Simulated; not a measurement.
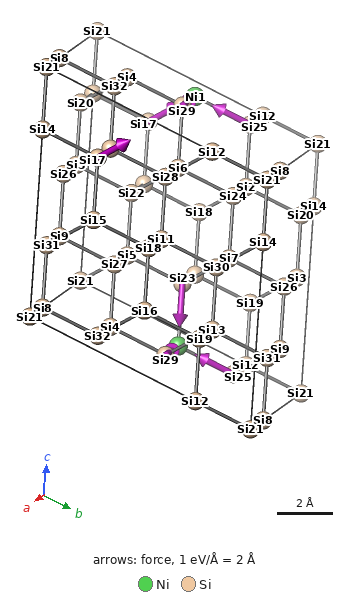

Starting geometry of a defect cell of composition Si31Ni with the computed forces as purple arrows. Style: ball-and-stick. Shown: the cell of the calculation, slightly off an axis.

Case: Ni on a Si site (b), charge +0, atoms relaxed at the host's cell.

These are results of an electronic-structure code, DFT PBEsol, scalar-relativistic, plane waves, PAW, not measurements. Settings: plane-wave cutoff 420 eV; k-point mesh 3 × 3 × 3; occupations gaussian; smearing width 0.02 eV; collinear spin; atoms relaxed in a fixed cell; force threshold 0.025 eV/Å; at most 45 steps.

Q: What follows when this structure is relaxed?

A: It isn't relaxed: the largest force vector, on Si atoms, is 0.84 eV/Å. The atoms end up moving mostly along the starting forces (cosine between the two patterns 0.94). The largest moves, 0.12 Å, are those of Si atoms. Ni stays in place. The lattice vectors keep their values. Among the contacts that change: Ni–Si 2.353 → 2.237 Å, Si–Si 2.353 → 2.371 Å. Among the angles between lasting bonds that change: Si–Si–Si 109.5° → 112.1°, Si–Si–Si 109.5° → 107.0°, Ni–Si–Si 109.5° → 111.8°. The energy falls by 0.205 eV per cell of the calculation in 2 accepted moves (3 points after the start). Largest force component: 0.48 eV/Å at the start, 0.015 eV/Å at the end. 1 step only repeated the SCF at the same geometry. Cost: 2.2 min on 4 threads of Arm Neoverse V2, on a shared host, peak memory 1.8 GiB.
